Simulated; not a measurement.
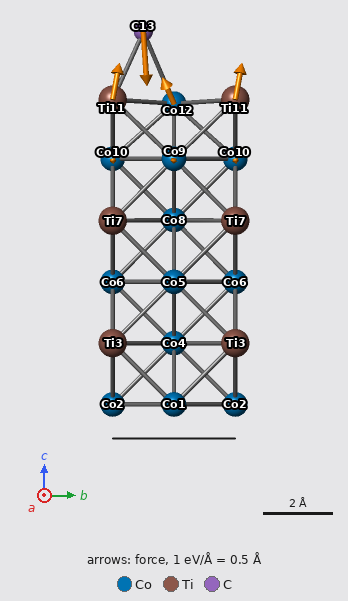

Starting geometry of a slab of composition Ti3Co9C (cut from the Pm-3m phase) with the computed forces as orange arrows. A ball-and-stick model of the 2 × 1 repeat of the cell, outlined in the plane, without the vacuum, seen along the a axis.

Case: C put at a bridge Co-Ti site. The slab is the (1 0 0) face of TiCo3 with C on it. 6 atoms are held fixed.

These are results of DFT PBE, scalar-relativistic, plane waves, PAW, not measurements.

The input:
```yaml
crystal:
  lattice:
    - [3.6047343588, 0.0, 0.0]
    - [0.0, 3.6047343588, 0.0]
    - [0.0, 0.0, 28.011835897]
  atoms:
    - { symbol: Co, position: [0.0, 0.5, 0.3034431599], spin: 1.76 }
    - { symbol: Co, position: [0.5, 0.0, 0.3034431599], spin: 1.76 }
    - { symbol: Ti, position: [0.0, 0.0, 0.3677862178], spin: -0.5 }
    - { symbol: Co, position: [0.5, 0.5, 0.3677862178], spin: 1.2 }
    - { symbol: Co, position: [0.0, 0.5, 0.4321292758], spin: 1.11 }
    - { symbol: Co, position: [0.5, 0.0, 0.4321292758], spin: 1.11 }
    - { symbol: Ti, position: [0.0, 0.0, 0.496318912], spin: -0.41 }
    - { symbol: Co, position: [0.5, 0.5, 0.4970232797], spin: 1.16 }
    - { symbol: Co, position: [0.0, 0.5, 0.561322258], spin: 1.07 }
    - { symbol: Co, position: [0.5, 0.0, 0.561322258], spin: 1.07 }
    - { symbol: Ti, position: [0.0, 0.0, 0.6233804745], spin: -0.51 }
    - { symbol: Co, position: [0.5, 0.5, 0.6192157748], spin: 1.12 }
    - { symbol: C, position: [0.75, 0.25, 0.6947788651], spin: 2.0 }
basis:
  ecutwfc: 420
kpoints:
  mp_grid: { grid: [8, 8, 1] }
hamiltonian:
  xc: pbe
scf:
  occupations: { method: gaussian, width: 0.1 }
output:
  forces: true
  eigenvalues: true
  populations: true
  write_density: true
  write_potential: true
  elf: true
  volumetric_format: npy
magnetization:
  spin_polarized: true
relax:
  adjacent_minimum: "off"
  f_tol: 0.03
  max_steps: 70
  constraints: [{ sites: [0, 1, 2, 3, 4, 5] }]
efield:
  axis: 3
  dipole_correction: true
  ramp_width: 0.04
```

Command:
```bash
dft run input.yaml --threads 4 --pin off --max-ram 10240MiB --backend cpu --events-out ev --progress --plain --runs-dir out
```

What follows when this structure is relaxed?

Answer. It isn't relaxed: the largest force vector, on C13, is 3.23 eV/Å. The final displacements follow the starting forces only in part (cosine between the two patterns 0.70). The largest move is that of C13, 0.92 Å at 33° to the normal (−c side). Largest moves by element: C 0.92 Å, Ti 0.27 Å, Co 0.14 Å. The lattice vectors keep their values. Near-neighbour distances that change, for instance: Co12–C13 2.471 → 1.641 Å, Ti11–C13 2.372 → 2.100 Å, Co10–Ti11 2.504 → 2.713 Å, Co10–Ti11 (another image) 2.504 → 2.649 Å. Among the angles between lasting bonds that change: Ti11–C13–Co12 63.6° → 88.6°. After 8 geometry steps the energy has fallen by 3.140 eV per cell of the calculation. Largest force component left free by the constraints: 3.2 eV/Å at the start, 0.014 eV/Å at the end. The program noted that the starting moments weren't kept. The run may lie on a higher electronic state than the lowest, so the end point isn't shown to be the ground-state structure.

Limits of the set-up: the periodic images lie only 3.6 Å apart, so the values are limited by the cell's size.

The PBE relaxation behind this (13 atoms in its input) took 7.3 min (wall time) on 4 threads of Intel Xeon 6975P-C (Granite Rapids), with a peak memory of 2.3 GiB. The host was shared, and the program was a development build.
